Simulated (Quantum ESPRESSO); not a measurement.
## Geometry relaxation of SiC (part 1 of 4)

SiC (P6₃mc, 4 atoms in the cell), computed with Kohn-Sham DFT of a periodic cell, optB86b-vdW, GBRV 1.5 PBE, no spin polarisation (Quantum ESPRESSO 7.5).

The structure derives from an entry of the Crystallography Open Database. The geometry was changed: volume scaled by 1.15.

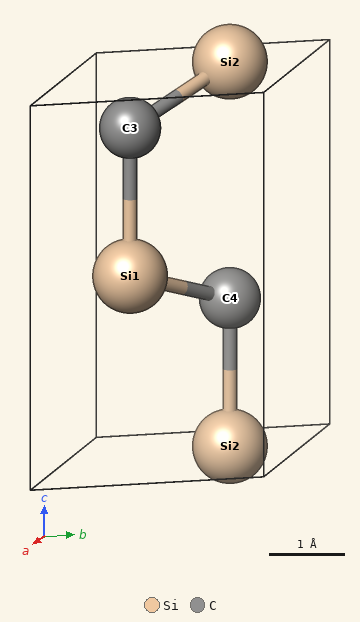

The structure as given in the input (ball-and-stick view of the cell of the calculation, seen slightly off an axis; atoms are numbered from 1 in the order of the input). An atom can appear more than once, as a periodic image. Near neighbours in the periodic cell (some may lie outside the picture): Si has 4 C at 1.96 to 2.04 Å; C has 4 Si at 1.96 to 2.04 Å.

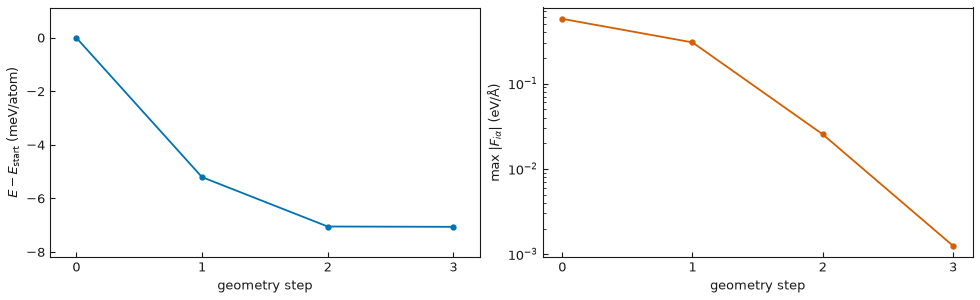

Progress of the relaxation, step by step (steps are counted from 0).

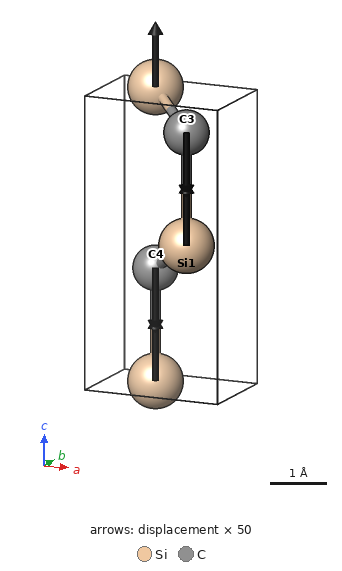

The starting structure with the displacements as black arrows, magnified 50 times (ball-and-stick view of the cell of the calculation, seen slightly off an axis). The largest moves, 0.024 Å, are those of Si1, Si2, C3 and C4. Largest moves by element: Si 0.024 Å, C 0.024 Å. The cell stays as it was. Distances before and after: Si1–C3 2.036 → 1.989 Å, Si1–C4 1.958 → 1.973 Å. The space group stays P6_3mc (No. 186). Over 3 geometry steps the energy falls by 7.1 meV per atom. The largest force component goes from 0.57 to 0.0013 eV/Å. (Atoms are counted from 1 in the order of the input.)

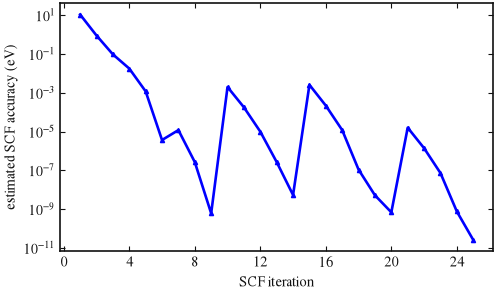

Convergence of the self-consistent field: estimated SCF accuracy against the iteration. The field takes 25 iterations in all.

These pictures come from the run below.

### Input
```
&CONTROL
  calculation = 'relax'
  prefix = 'pwscf'
  outdir = './tmp'
  pseudo_dir = './pseudo'
  tprnfor = .true.
  disk_io = 'low'
  nstep = 40
  forc_conv_thr = 0.0004
  etot_conv_thr = 1d-05
/
&SYSTEM
  ibrav = 0
  nat = 4
  ntyp = 2
  ecutwfc = 45
  ecutrho = 360
  nbnd = 14
  input_dft = 'vdw-df-ob86'
  occupations = 'smearing'
  smearing = 'fd'
  degauss = 0.00183747
/
&ELECTRONS
  conv_thr = 8d-10
  electron_maxstep = 120
  mixing_beta = 0.5
/
&IONS
  ion_dynamics = 'bfgs'
/
ATOMIC_SPECIES
Si    28.0850 si_pbe_v1.uspp.F.UPF
C     12.0110 c_pbe_v1.2.uspp.F.UPF
CELL_PARAMETERS angstrom
   3.2226930656    0.0000000000    0.0000000000
  -1.6113465328    2.7909340633    0.0000000000
   0.0000000000    0.0000000000    5.2887368644
ATOMIC_POSITIONS crystal
Si     0.6666666667    0.3333333333    0.5000000000
Si     0.3333333333    0.6666666667    0.0000000000
C      0.6666666667    0.3333333333    0.8850000000
C      0.3333333333    0.6666666667    0.3850000000
K_POINTS automatic
10 10 5 0 0 0
```

Launched with:
```bash
OMP_NUM_THREADS=1 pw.x -in pw.in > pw.out
```

### The program's output
```
This program is part of the open-source Quantum ESPRESSO suite
     for quantum simulation of materials; please cite
         "P. Giannozzi et al., J. Phys.:Condens. Matter 21 395502 (2009);
         "P. Giannozzi et al., J. Phys.:Condens. Matter 29 465901 (2017);
         "P. Giannozzi et al., J. Chem. Phys. 152 154105 (2020);
          URL
     in publications or presentations arising from this work. More details at

     IMPORTANT: XC functional enforced from input :
     Exchange-correlation= VDW-DF-OB86
                           (   1   4  24   0   1   0   0)
     Any further DFT definition will be discarded
     Please, verify this is what you really want

     Message from routine setup:
     using ibrav=0 with symmetry is DISCOURAGED, use correct ibrav instead

     G-vector sticks info
     --------------------
     sticks:   dense  smooth     PW     G-vecs:    dense   smooth      PW
     Sum         925     451    139                37093    13069    2177

     Using Slab Decomposition

     bravais-lattice index     =            0
     lattice parameter (alat)  =       6.0900  a.u.
     unit-cell volume          =     321.0089 (a.u.)^3
     number of atoms/cell      =            4
     number of atomic types    =            2
     number of electrons       =        16.00
     number of Kohn-Sham states=           14
     kinetic-energy cutoff     =      45.0000  Ry
     charge density cutoff     =     360.0000  Ry
     scf convergence threshold =      8.0E-10
     mixing beta               =       0.5000
     number of iterations used =            8  plain     mixing
     energy convergence thresh.=      1.0E-05
     force convergence thresh. =      4.0E-04
     Exchange-correlation= VDW-DF-OB86
                           (   1   4  24   0   1   0   0)
     nstep                     =           40

     celldm(1)=   6.090007  celldm(2)=   0.000000  celldm(3)=   0.000000
     celldm(4)=   0.000000  celldm(5)=   0.000000  celldm(6)=   0.000000

     crystal axes: (cart. coord. in units of alat)
               a(1) = (   1.000000   0.000000   0.000000 )
               a(2) = (  -0.500000   0.866025   0.000000 )
               a(3) = (   0.000000   0.000000   1.641092 )

     reciprocal axes: (cart. coord. in units 2 pi/alat)
               b(1) = (  1.000000  0.577350 -0.000000 )
               b(2) = (  0.000000  1.154701  0.000000 )
               b(3) = (  0.000000 -0.000000  0.609350 )

     PseudoPot. # 1 for Si read from file:
     si_pbe_v1.uspp.F.UPF
     Pseudo is Ultrasoft + core correction, Zval =  4.0
     Generated by new atomic code, or converted to UPF format
     Using radial grid of  899 points,  6 beta functions with:
                l(1) =   0
                l(2) =   0
                l(3) =   1
                l(4) =   1
                l(5) =   2
                l(6) =   2
     Q(r) pseudized with  8 coefficients,  rinner =    0.900   0.900   0.900
                                                       0.900   0.900

     PseudoPot. # 2 for C  read from file:
     c_pbe_v1.2.uspp.F.UPF
     Pseudo is Ultrasoft + core correction, Zval =  4.0
     Generated by new atomic code, or converted to UPF format
     Using radial grid of  721 points,  4 beta functions with:
                l(1) =   0
                l(2) =   0
                l(3) =   1
                l(4) =   1
     Q(r) pseudized with  8 coefficients,  rinner =    1.100   1.100   1.100

     atomic species   valence    mass     pseudopotential
     Si                4.00    28.08500     Si( 1.00)
     C                 4.00    12.01100     C ( 1.00)

     12 Sym. Ops. (no inversion) found ( 6 have fractional translation)

   Cartesian axes

     site n.     atom                  positions (alat units)
         1        Si     tau(   1) = (   0.5000000   0.2886751   0.8205462  )
         2        Si     tau(   2) = (  -0.0000000   0.5773503   0.0000000  )
         3        C      tau(   3) = (   0.5000000   0.2886751   1.4523667  )
         4        C      tau(   4) = (  -0.0000000   0.5773503   0.6318205  )

     number of k points=    42  Fermi-Dirac smearing, width (Ry)=  0.0018
                       cart. coord. in units 2pi/alat
        k(    1) = (   0.0000000   0.0000000   0.0000000), wk =   0.0040000
        k(    2) = (   0.0000000   0.0000000   0.1218700), wk =   0.0080000
        k(    3) = (   0.0000000   0.0000000   0.2437401), wk =   0.0080000
        k(    4) = (   0.0000000   0.1154701   0.0000000), wk =   0.0240000
        k(    5) = (   0.0000000   0.1154701   0.1218700), wk =   0.0480000
        k(    6) = (   0.0000000   0.1154701   0.2437401), wk =   0.0480000
        k(    7) = (   0.0000000   0.2309401   0.0000000), wk =   0.0240000
        k(    8) = (   0.0000000   0.2309401   0.1218700), wk =   0.0480000
        k(    9) = (   0.0000000   0.2309401   0.2437401), wk =   0.0480000
        k(   10) = (   0.0000000   0.3464102   0.0000000), wk =   0.0240000
        k(   11) = (   0.0000000   0.3464102   0.1218700), wk =   0.0480000
        k(   12) = (   0.0000000   0.3464102   0.2437401), wk =   0.0480000
        k(   13) = (   0.0000000   0.4618802   0.0000000), wk =   0.0240000
        k(   14) = (   0.0000000   0.4618802   0.1218700), wk =   0.0480000
        k(   15) = (   0.0000000   0.4618802   0.2437401), wk =   0.0480000
        k(   16) = (   0.0000000  -0.5773503   0.0000000), wk =   0.0120000
        k(   17) = (   0.0000000  -0.5773503   0.1218700), wk =   0.0240000
        k(   18) = (   0.0000000  -0.5773503   0.2437401), wk =   0.0240000
        k(   19) = (   0.1000000   0.1732051   0.0000000), wk =   0.0240000
        k(   20) = (   0.1000000   0.1732051   0.1218700), wk =   0.0480000
        k(   21) = (   0.1000000   0.1732051   0.2437401), wk =   0.0480000
        k(   22) = (   0.1000000   0.2886751   0.0000000), wk =   0.0480000
        k(   23) = (   0.1000000   0.2886751   0.1218700), wk =   0.0960000
        k(   24) = (   0.1000000   0.2886751   0.2437401), wk =   0.0960000
        k(   25) = (   0.1000000   0.4041452   0.0000000), wk =   0.0480000
        k(   26) = (   0.1000000   0.4041452   0.1218700), wk =   0.0960000
        k(   27) = (   0.1000000   0.4041452   0.2437401), wk =   0.0960000
        k(   28) = (   0.1000000   0.5196152   0.0000000), wk =   0.0480000
        k(   29) = (   0.1000000   0.5196152   0.1218700), wk =   0.0960000
        k(   30) = (   0.1000000   0.5196152   0.2437401), wk =   0.0960000
        k(   31) = (   0.2000000   0.3464102   0.0000000), wk =   0.0240000
        k(   32) = (   0.2000000   0.3464102   0.1218700), wk =   0.0480000
        k(   33) = (   0.2000000   0.3464102   0.2437401), wk =   0.0480000
        k(   34) = (   0.2000000   0.4618802   0.0000000), wk =   0.0480000
        k(   35) = (   0.2000000   0.4618802   0.1218700), wk =   0.0960000
        k(   36) = (   0.2000000   0.4618802   0.2437401), wk =   0.0960000
        k(   37) = (   0.2000000   0.5773503   0.0000000), wk =   0.0240000
        k(   38) = (   0.2000000   0.5773503   0.1218700), wk =   0.0480000
        k(   39) = (   0.2000000   0.5773503   0.2437401), wk =   0.0480000
        k(   40) = (   0.3000000   0.5196152   0.0000000), wk =   0.0240000
        k(   41) = (   0.3000000   0.5196152   0.1218700), wk =   0.0480000
        k(   42) = (   0.3000000   0.5196152   0.2437401), wk =   0.0480000

     Dense  grid:    37093 G-vectors     FFT dimensions: (  40,  40,  64)

     Smooth grid:    13069 G-vectors     FFT dimensions: (  25,  25,  48)

     Initial potential from superposition of free atoms

     starting charge      15.9986, renormalised to      16.0000

     %%%%%%%%%%%%%%%%%%%%%%%%%%%%%%%%%%%%%%%%%%%%%%%%%%%%%%%%%%%%%%%%%%%%%%%%
     %                                                                      %
     % You are using vdW-DF, which was implemented by the Thonhauser group. %
     % Please cite the following two papers that made this development      %
     % possible and the two reviews that describe the various versions:     %
     %                                                                      %
     %   T. Thonhauser et al., PRL 115, 136402 (2015).                      %
     %   T. Thonhauser et al., PRB 76, 125112 (2007).                       %
     %   K. Berland et al., Rep. Prog. Phys. 78, 066501 (2015).             %
     %   D.C. Langreth et al., J. Phys.: Condens. Matter 21, 084203 (2009). %
     %                                                                      %
     % If you are calculating stress with vdW-DF, please also cite:         %
     %                                                                      %
     %   R. Sabatini et al., J. Phys.: Condens. Matter 24, 424209 (2012).   %
     %                                                                      %
     %%%%%%%%%%%%%%%%%%%%%%%%%%%%%%%%%%%%%%%%%%%%%%%%%%%%%%%%%%%%%%%%%%%%%%%%

     %%%%%%%%%%%%%%%%%%%%%%%%%%%%%%%%%%%%%%%%%%%%%%%%%%%%%%%%%%%%%%%%%%%%%%%%
     %                                                                      %
     %  vdW-DF NEWS:                                                        %
     %                                                                      %
     %  * vdW-DF3 is now available. DOI: 10.1021/acs.jctc.0c00471           %
     %    use with input_dft = 'vdW-DF3-opt1' or 'vdW-DF3-opt2'             %
     %                                                                      %
     %  * Unscreened and range-separated hybrid vdW-DF-cx functionals       %
     %    DOI: 10.1063/1.4986522 and 10.1088/1361-648X/ac2ad2               %
     %    use with input_dft = 'vdW-DF-cx0'    and 'vdW-DF-ahcx'            %
     %  * Unscreened and range-separated hybrid vdW-DF2-b86r functionals    %
     %    DOI: 10.1063/1.4986522 and DOI: 10.1103/PhysRevX.12.041003        %
     %    use with input_dft = 'vdW-DF2-br0' and 'vdW-DF2-ahbr'             %
     %                                                                      %
     %%%%%%%%%%%%%%%%%%%%%%%%%%%%%%%%%%%%%%%%%%%%%%%%%%%%%%%%%%%%%%%%%%%%%%%%

     Starting wfcs are   16 randomized atomic wfcs

     Self-consistent Calculation

     iteration #  1     ecut=    45.00 Ry     beta= 0.50
     Davidson diagonalization with overlap
     ethr =  1.00E-02,  avg # of iterations =  2.9

     total energy              =     -42.08100450 Ry
     estimated scf accuracy    <       0.78964262 Ry

     iteration #  2     ecut=    45.00 Ry     beta= 0.50
     Davidson diagonalization with overlap
     ethr =  4.94E-03,  avg # of iterations =  2.0

     total energy              =     -42.28325625 Ry
     estimated scf accuracy    <       0.06704094 Ry

     iteration #  3     ecut=    45.00 Ry     beta= 0.50
     Davidson diagonalization with overlap
     ethr =  4.19E-04,  avg # of iterations =  2.4

     total energy              =     -42.29081540 Ry
     estimated scf accuracy    <       0.00711682 Ry

     iteration #  4     ecut=    45.00 Ry     beta= 0.50
     Davidson diagonalization with overlap
     ethr =  4.45E-05,  avg # of iterations =  4.2

     total energy              =     -42.29124003 Ry
     estimated scf accuracy    <       0.00131547 Ry

     iteration #  5     ecut=    45.00 Ry     beta= 0.50
     Davidson diagonalization with overlap
     ethr =  8.22E-06,  avg # of iterations =  2.8

     total energy              =     -42.29161091 Ry
     estimated scf accuracy    <       0.00008968 Ry

     iteration #  6     ecut=    45.00 Ry     beta= 0.50
     Davidson diagonalization with overlap
     ethr =  5.61E-07,  avg # of iterations =  4.2

     total energy              =     -42.29163875 Ry
     estimated scf accuracy    <       0.00000027 Ry

     iteration #  7     ecut=    45.00 Ry     beta= 0.50
     Davidson diagonalization with overlap
     ethr =  1.71E-09,  avg # of iterations =  4.7

     total energy              =     -42.29163943 Ry
     estimated scf accuracy    <       0.00000088 Ry

     iteration #  8     ecut=    45.00 Ry     beta= 0.50
     Davidson diagonalization with overlap
     ethr =  1.71E-09,  avg # of iterations =  2.1

     total energy              =     -42.29163964 Ry
     estimated scf accuracy    <       0.00000002 Ry

     iteration #  9     ecut=    45.00 Ry     beta= 0.50
     Davidson diagonalization with overlap
     ethr =  1.40E-10,  avg # of iterations =  1.4

     End of self-consistent calculation

          k = 0.0000 0.0000 0.0000 (  1665 PWs)   bands (ev):

    -6.5864  -3.5875   0.1554   6.5722   6.5722   7.7666   7.7666   8.0543
    11.5272  12.5801  13.8010  13.8010  14.4876  15.8389

          k = 0.0000 0.0000 0.1219 (  1647 PWs)   bands (ev):

    -6.4134  -4.1444   1.0067   6.6704   6.6704   6.9955   7.6334   7.6334
    11.6991  13.3018  13.8988  13.8988  14.1745  15.5030

          k = 0.0000 0.0000 0.2437 (  1660 PWs)   bands (ev):

    -5.9043  -5.1007   2.8205   4.9501   6.9409   6.9409   7.3067   7.3067
    12.2016  12.9642  14.2384  14.2384  14.8291  14.8291

          k = 0.0000 0.1155 0.0000 (  1667 PWs)   bands (ev):

    -6.4312  -3.4534   0.2900   5.6805   6.3192   7.1034   7.6571   7.9350
    12.0989  12.9061  13.6110  14.1349  14.6535  15.6380

          k = 0.0000 0.1155 0.1219 (  1649 PWs)   bands (ev):

    -6.2589  -4.0037   1.1241   5.8066   6.4254   6.5929   7.3711   7.5012
    12.2261  13.2151  13.9541  14.2595  14.3694  15.2225

          k = 0.0000 0.1155 0.2437 (  1637 PWs)   bands (ev):

    -5.7521  -4.9527   2.8899   4.9023   6.1751   6.7106   6.7208   7.1278
    12.6431  13.2850  13.8270  14.4616  14.6469  15.4178

          k = 0.0000 0.2309 0.0000 (  1657 PWs)   bands (ev):

    -5.9728  -3.0694   0.6596   3.9761   5.6624   5.7855   7.3477   7.5285
    11.8415  13.4434  13.9551  14.4976  14.7910  16.1884

          k = 0.0000 0.2309 0.1219 (  1650 PWs)   bands (ev):

    -5.8027  -3.5960   1.4115   4.1737   5.2346   5.9039   7.1545   7.1843
    11.7718  13.3315  13.7401  14.8907  15.0245  15.7416

          k = 0.0000 0.2309 0.2437 (  1641 PWs)   bands (ev):

    -5.3033  -4.5189   2.8958   4.2370   4.8543   6.0302   6.2368   6.7069
    12.0364  12.8022  14.0803  14.9287  15.6039  15.8450

          k = 0.0000 0.3464 0.0000 (  1643 PWs)   bands (ev):

    -5.2382  -2.5214   0.9844   2.5595   4.0580   5.2685   6.7675   6.9805
    11.1107  12.9028  13.7679  14.9924  15.3036  16.6486

          k = 0.0000 0.3464 0.1219 (  1637 PWs)   bands (ev):

    -5.0731  -2.9858   1.3344   3.0715   3.6320   5.3947   6.7613   6.8325
    11.0750  12.3114  13.5826  15.4073  15.4317  16.5444

          k = 0.0000 0.3464 0.2437 (  1643 PWs)   bands (ev):

    -4.5906  -3.8417   1.9726   2.7459   4.5243   5.7520   6.0875   6.2636
    11.2138  12.0059  13.3030  14.5672  16.4024  17.0755

          k = 0.0000 0.4619 0.0000 (  1626 PWs)   bands (ev):

    -4.3167  -2.1483   0.4998   2.4853   2.7854   4.9180   5.7869   6.7072
    10.5936  12.2528  13.7759  14.8428  15.7974  17.1761

          k = 0.0000 0.4619 0.1219 (  1633 PWs)   bands (ev):

    -4.1631  -2.4231   0.4059   2.0893   3.4676   5.0482   6.1966   6.4744
    10.7047  11.4934  13.6640  15.0273  15.3497  16.6825

          k = 0.0000 0.4619 0.2437 (  1638 PWs)   bands (ev):

    -3.7214  -3.0698   0.6300   1.2683   4.9609   5.4179   5.9507   6.2078
    10.7488  11.3468  12.6794  13.5536  16.6315  17.6560

          k = 0.0000-0.5774 0.0000 (  1606 PWs)   bands (ev):

    -3.6857  -2.3173   0.4131   1.8070   3.1373   4.7956   5.1914   6.6084
    10.4080  12.0498  13.7282  14.7576  16.6025  16.6465

          k = 0.0000-0.5774 0.1219 (  1620 PWs)   bands (ev):

    -3.5485  -2.3820   0.1143   1.3160   3.8716   4.9271   5.7486   6.3713
    10.6005  11.2058  13.8477  14.7150  15.2870  16.5013

          k = 0.0000-0.5774 0.2437 (  1628 PWs)   bands (ev):

    -3.1704  -2.6899   0.0143   0.5109   5.2587   5.3005   5.8397   6.1919
    10.6643  11.0028  12.7503  12.8526  16.6436  17.7030

          k = 0.1000 0.1732 0.0000 (  1647 PWs)   bands (ev):

    -6.1243  -3.1938   0.5443   4.5711   5.5834   6.3406   7.3026   7.6889
    12.6912  13.1009  13.4422  14.5690  14.8326  15.5310

          k = 0.1000 0.1732 0.1219 (  1656 PWs)   bands (ev):

    -5.9534  -3.7291   1.3317   4.7410   5.5183   6.0576   7.1127   7.2818
    12.7512  12.7900  14.0758  14.5721  14.6444  15.3157

          k = 0.1000 0.1732 0.2437 (  1640 PWs)   bands (ev):

    -5.4514  -4.6615   2.9473   4.5623   5.2604   6.0574   6.3543   6.6771
    12.9124  13.0258  14.1062  14.1066  15.1848  15.5648

          k = 0.1000 0.2887 0.0000 (  1646 PWs)   bands (ev):

    -5.5258  -2.7203   0.9450   3.1487   4.4974   5.2742   6.7833   7.1380
    12.1977  13.4338  13.8395  14.3386  14.8924  16.2901
```

Time and hardware: the optB86b-vdW relaxation behind this (4 atoms in its input) took 1.8 min of wall time on one thread of Arm Neoverse V1. The host was shared with other jobs.
